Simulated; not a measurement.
System: Ge.

Input file:

```
crystal:
  lattice:
    - [1.4731723958, -2.5687427139, 0.0]
    - [1.4731723958, 2.5687427139, 0.0]
    - [0.0, 0.0, 4.72759579]
  atoms:
    - { symbol: Ge, position: [0.66655337, 0.33344663, 0.25] }
    - { symbol: Ge, position: [0.33344663, 0.66655337, 0.75] }
basis:
  ecutwfc: 420
kpoints:
  mp_grid: { grid: [18, 18, 10] }
hamiltonian:
  xc: pbesol
scf:
  occupations: { method: gaussian, width: 0.15 }
output:
  forces: true
  stress: true
  eigenvalues: true
  write_density: true
  write_potential: true
  elf: true
  volumetric_format: npy
```

Command:

```sh
dft run input.yaml --threads 1 --pin off --max-ram 2560MiB --backend cpu --events-out ev --progress --plain --runs-dir out
```

Below, planes, directions and counts refer to the conventional cell (a = 2.95 Å, b = 5.14 Å, c = 4.73 Å, α = 90.00°, β = 90.00°, γ = 90.00°).

Space group Cmcm; a structure from a database of computed crystals, not necessarily the ambient phase; changed on purpose from its base cell (strain -0.0100 x Voigt [1, 1, 0, 0, 0, 0], atoms carried along).

Level of theory: DFT PBEsol, scalar-relativistic, plane waves, PAW.

What can the converged valence pseudo-density and electron localisation function tell about the bonding?

Answer. Ge–Ge (2.95 Å): ρ at the midpoint is about 0.2 e/Å³; the ELF is about 0.35 at the midpoint.

Does the calculation make it a metal, or give it a gap?

Answer. It has no gap at the Fermi level at this level of theory.

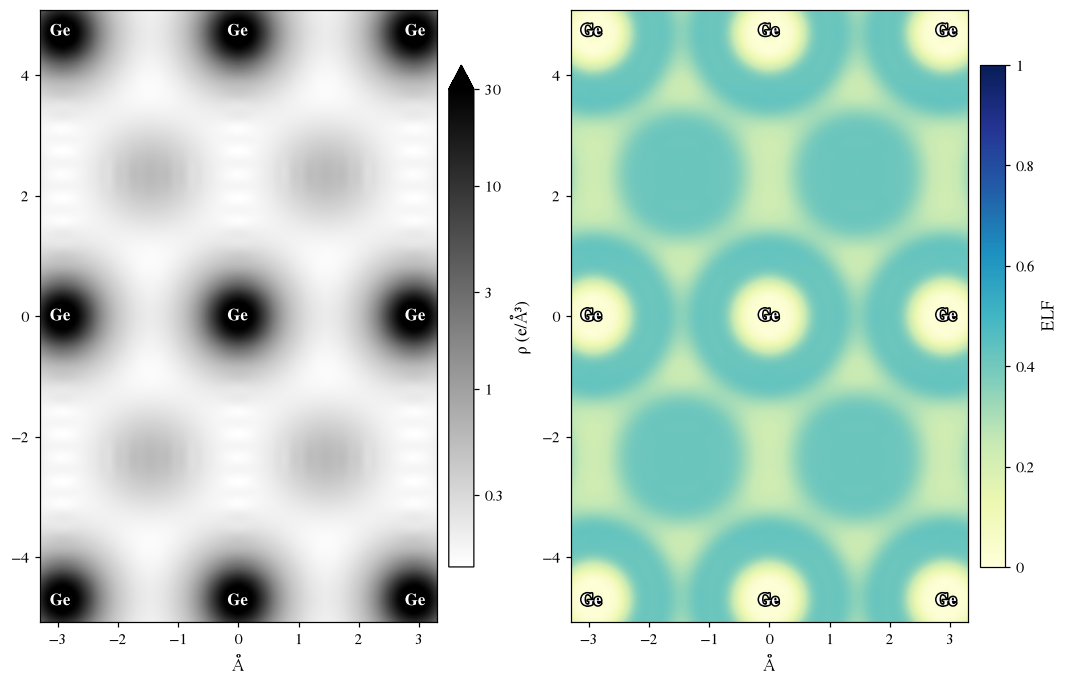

Computed valence pseudo-density and electron localisation function on the (010) plane of the conventional cell, in this order. Atoms just off the plane (Ge, 0.9 Å away) can leave unmarked features too.

The PBEsol single point behind this (2 atoms in its input) took 38 s (wall time) on one thread of Intel Xeon at 2.5 GHz (Skylake/Cascade Lake), with a peak memory of 0.55 GiB. The host was shared with other jobs. The program was a development build.
